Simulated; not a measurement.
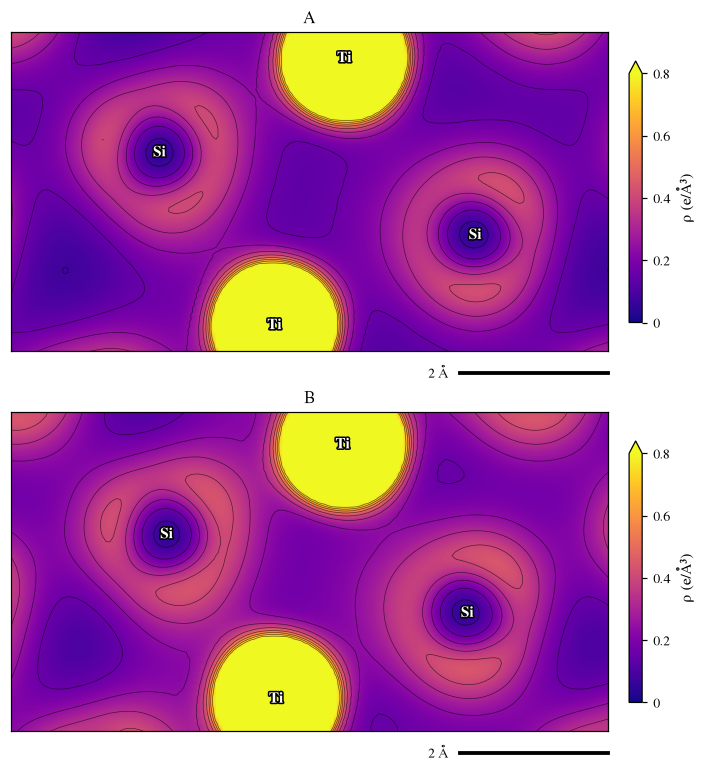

TiSi₂. The valence pseudo-density of two cells that differ in size, on the (001) plane of each (indices in the axes of the calculation cell), at one length scale and on one colour scale; one has 13.6 and the other 15.8 Å³ an atom.

Space group Cmcm; a cell that goes back to a database of computed crystals (as listed there, or changed since), not necessarily the ambient phase; computed without spin polarisation.

Method: DFT PBE, scalar-relativistic, plane waves, PAW.

Which is the denser cell? Describe the effect of the change.

Panel B is the smaller cell, by 14 % in volume. From the larger cell to the smaller, one Ti–Si contact goes from 2.80 to 2.67 Å, and the density at its midpoint from 0.25 to 0.3 e/Å³; the pressure goes from −10 to 9 GPa.

Two timed runs behind this (PBE single point; inputs of 6 atoms) needed 74 s of wall time each, on 2 threads of Intel Xeon at 2.5 GHz (Skylake/Cascade Lake). The hosts were shared with other jobs. The program was a development build.
